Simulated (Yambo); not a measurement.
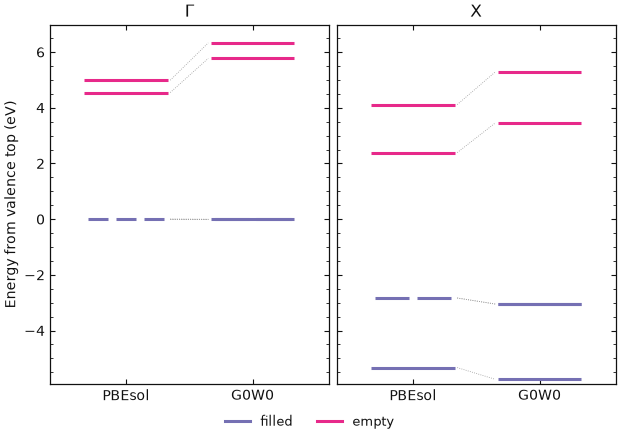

Levels at Γ and X in PBEsol and in G0W0, each set counted from its own valence top. Only the states that were corrected are drawn, so degenerate partners can be missing.

System: zincblende BeSe, space group F-43m, 2 atoms in the primitive cell; cubic a = 5.070 Å. Starting point: PBEsol, PseudoDojo 0.4 SR PBEsol stringent, no spin polarisation, no spin-orbit coupling, 6×6×6 k mesh, 1442 eV cutoff, fixed occupations (Yambo 5.3.0). Many-body step: G0W0 with frequency dependence of W plasmon pole, bands in the response 164, bands in the self-energy 164, cutoff of the response matrix 12 Ry and cutoff of exchange and Vxc 106 Ry.

### By how much does the gap open?

Over the k points that were corrected, the smallest gap goes from 2.39 eV in PBEsol (Γ to X) to 3.45 eV in G0W0 (Γ to X), a change of +1.06 eV (+44 %).

### Is the correction a rigid shift of the empty levels?

Counted from the valence top, the lowest empty level moves by +1.22 eV at Γ and +1.06 eV at X: a spread of 0.16 eV on a mean of 1.14 eV, so one scissor shift describes this level well. Only two empty levels a point were corrected, so a higher one could drop under them. The top filled level also moves against the valence top, by −0.21 eV at X.

### What are the quasiparticle weights at the band edges?

The quasiparticle weight (renormalisation factor) lies between 0.80 and 0.83 for the top filled and first empty levels.

| k point | PBEsol direct gap (eV) | G0W0 direct gap (eV) |
| --- | --- | --- |
| Γ | 4.55 | 5.77 |
| X | 5.22 | 6.50 |

Spin-orbit coupling is left out, which matters for Se. The k mesh is thin for GW. Bands, cutoffs and mesh are finite, so these values aren't at the basis limit.

The Yambo run behind this (2 atoms in its input) took 27 min of wall time on one thread of Intel Xeon 6975P-C (Granite Rapids). The host was shared, so the time is rough. The ground-state run before it isn't counted.
